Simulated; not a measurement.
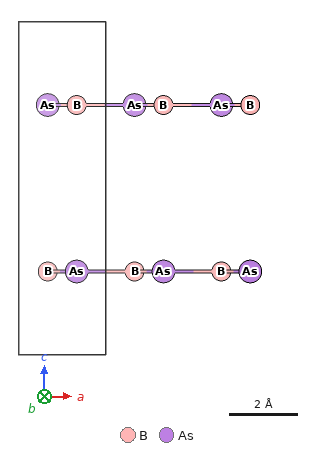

Solid BAs (a generated structure, set up in P6_3/mmc) (coarse preliminary run), before the relaxation. Style: ball-and-stick. Shown: the cell of the calculation, repeated 3 × 1 × 1 with one cell outlined, along the b axis.

Case: N → As on all its sites, cell and atoms relaxed.

The calculation used DFT PBE, scalar-relativistic, plane waves, PAW.

The input:
```yaml
crystal:
  lattice:
    - [2.9726534212, 0.0, 0.0]
    - [-1.4863267106, 2.5743933794, 0.0]
    - [0.0, 0.0, 9.8724305609]
  atoms:
    - { symbol: B, position: [0.3333333333, 0.6666666667, 0.25] }
    - { symbol: B, position: [0.6666666667, 0.3333333333, 0.75] }
    - { symbol: As, position: [0.3333333333, 0.6666666667, 0.75] }
    - { symbol: As, position: [0.6666666667, 0.3333333333, 0.25] }
basis:
  ecutwfc: 420
kpoints:
  mp_grid: { grid: [6, 6, 2] }
hamiltonian:
  xc: pbe
scf:
  occupations: { method: gaussian, width: 0.1 }
output:
  forces: true
  stress: true
  eigenvalues: true
relax:
  adjacent_minimum: "off"
  f_tol: 0.05
  max_steps: 60
  cell: { stress_tol: 0.5 }
```

Command:
```bash
dft run input.yaml --threads 1 --pin off --max-ram 2560MiB --backend cpu --events-out ev --progress --plain --runs-dir out
```

Predict the outcome.

No atom moves by more than 0.005 Å relative to the cell. The drawn cell changes as follows: a = b 2.973 → 3.385 Å (+13.9 %), c 9.872 → 9.518 Å (−3.6 %); the volume changes by +25.0 %. Near-neighbour distances that change, for instance: As3–As3 2.973 → 3.385 Å, B1–As4 1.716 → 1.954 Å. The space group stays P6_3/mmc (No. 194). Over 5 accepted moves (7 points after the start) the energy falls by 1078 meV per atom. All forces vanish by symmetry, so only the cell relaxes. Pressure: 52.51 GPa at the start and 0.03 GPa at the end. At 2 points the geometry stayed and the basis and grid were re-selected for the new cell (energy shift of 9.5 meV per atom at most each time).

The end point in the same view:

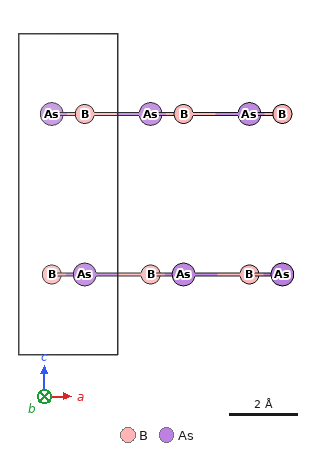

The PBE cell relaxation behind this (4 atoms in its input) took 24 s on one thread of Intel Xeon at 2.5 GHz (Skylake/Cascade Lake), with a peak memory of 0.38 GiB. The host was shared, so the time is rough. The program was a development build.
